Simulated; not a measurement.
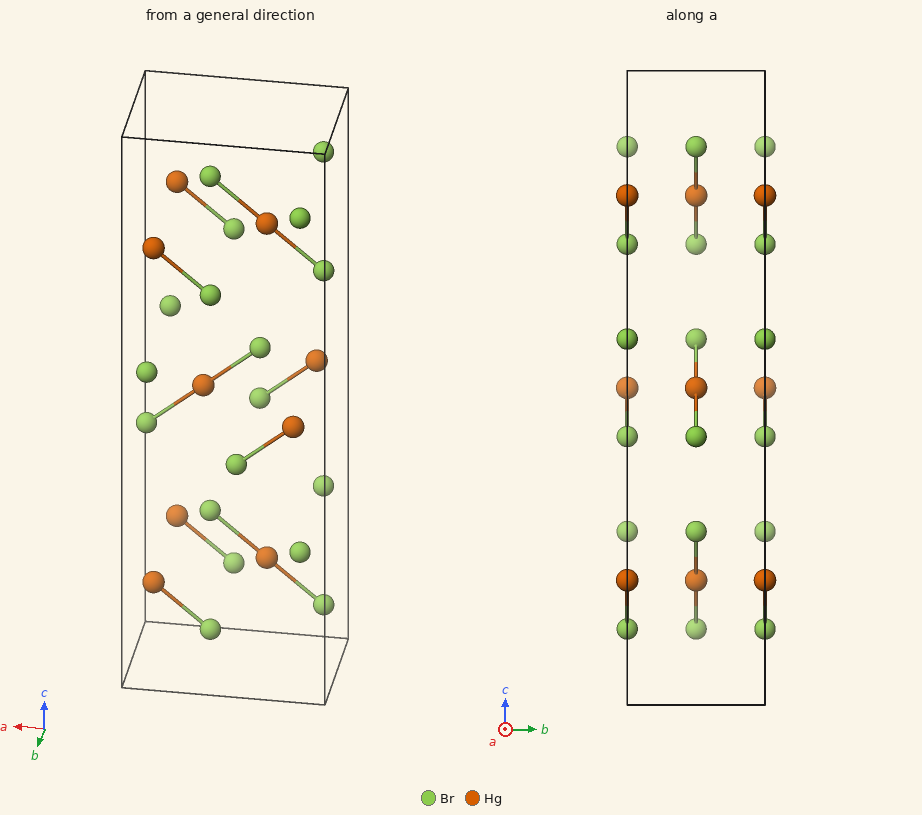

Ball-and-stick drawing of the structure, looking from a general direction and along the a axis. The lines enclose the conventional unit cell; boundary atoms appear with their images.

The box has a = 6.81 Å, b = 4.53 Å, c = 20.86 Å, α = 90.00°, β = 90.00°, γ = 90.00°.

> Which compound is drawn?

HgBr$_{2}$. The cell holds 6 Hg, 12 Br, counting shared atoms by their share.

> Identify the Bravais lattice.

Base-centred monoclinic.

> Name the space group.

Cm (No. 8).

Source of the structure: a structure as deposited in the Crystallography Open Database, from which, or from its relaxed cell, a slab was cut. Earlier steps of the study may have refined or changed the cell and positions. It was run through an electronic-structure code as a DFT input.

Cost: the PBEsol single point behind this (9 atoms in its input) took 23 s on one thread (processor not recorded). The program was a development build.
